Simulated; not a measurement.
Take the following structure.

```
S Mo
1.0
     3.12041    0.00000    0.00000
    -1.56020    6.15233    0.00000
     0.00000    0.00000   27.00624
S Mo
10 5
Direct
  0.89272 0.78544 0.27771
  0.17159 0.34318 0.32634
  0.42488 0.84975 0.37670
  0.70374 0.40749 0.42533
  0.95703 0.91406 0.47568
  0.23590 0.47180 0.52432
  0.48919 0.97838 0.57467
  0.76806 0.53611 0.62330
  0.02134 0.04269 0.67366
  0.30021 0.60042 0.72229
  0.53216 0.06431 0.30203
  0.06431 0.12862 0.40101
  0.59647 0.19293 0.50000
  0.12862 0.25724 0.59899
  0.66078 0.32155 0.69797
```

What does this file describe?

Chemical formula MoS$_{2}$. Content of the cell: 5 Mo, 10 S (Z = 5). Mo takes three kinds of site: two a cell with five S in a distorted square pyramidal arrangement at 2.41 Å; two a cell with six S in a distorted octahedral arrangement at 2.41 Å; one a cell with six S in a distorted octahedral arrangement at 2.41 Å. Not all metal-metal contacts are counted. Within bonding distance, the neighbour counts come to S 2 to 3 (mean 2.8). Not all metal-metal contacts are counted. The bonds build MoS2 chains along [100].

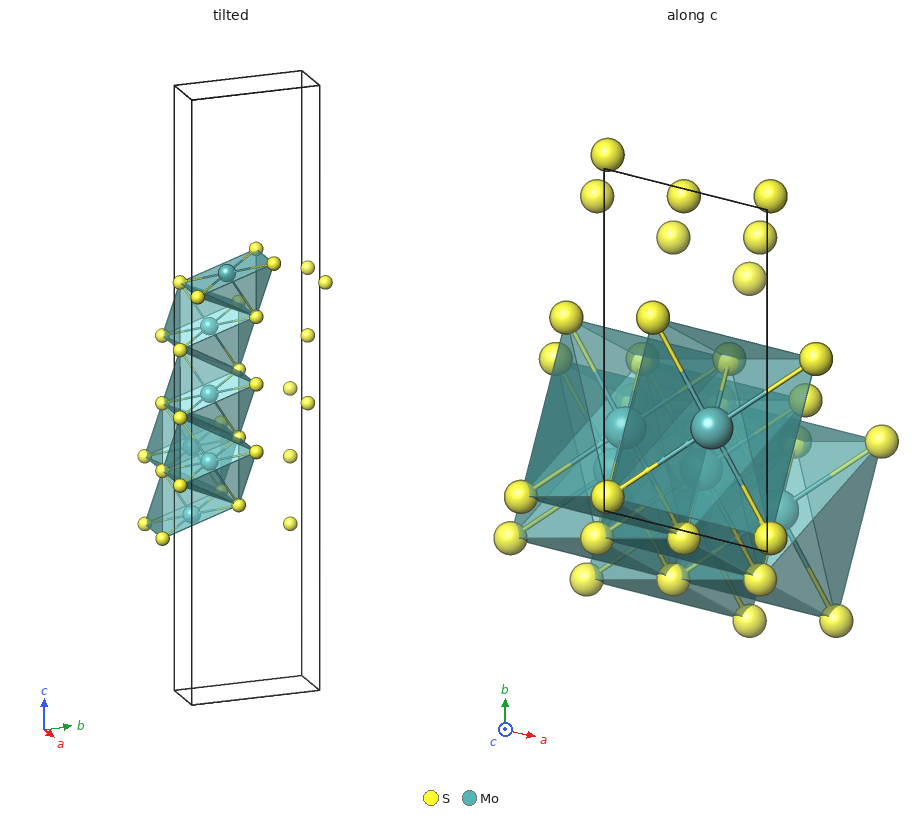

View slightly off an axis and along the c axis, drawn as a polyhedral model. One simulation cell is framed, with atoms on its boundary repeated. Some neighbours outside the box are added. Colours: molybdenum teal, sulfur yellow.

Source of the structure: a structure as deposited in the Crystallography Open Database, from which, or from its relaxed cell, a slab was cut. Earlier steps of the study, as a rule a relaxation of our own, may have changed the cell and positions, so they can lie some per cent off the listed ones. It was set up as input for a calculation with the program.

Timing: the PBEsol single point behind this (15 atoms in its input) lasted 0.04 s of wall time on 2 threads of AMD EPYC 7R43 (Zen 3). Command: `dft run input.yaml --threads 2 --pin off --max-ram 5120MiB --backend cpu --events-out ev --progress --plain --runs-dir out`. The host was shared with other jobs. The program was a development build.
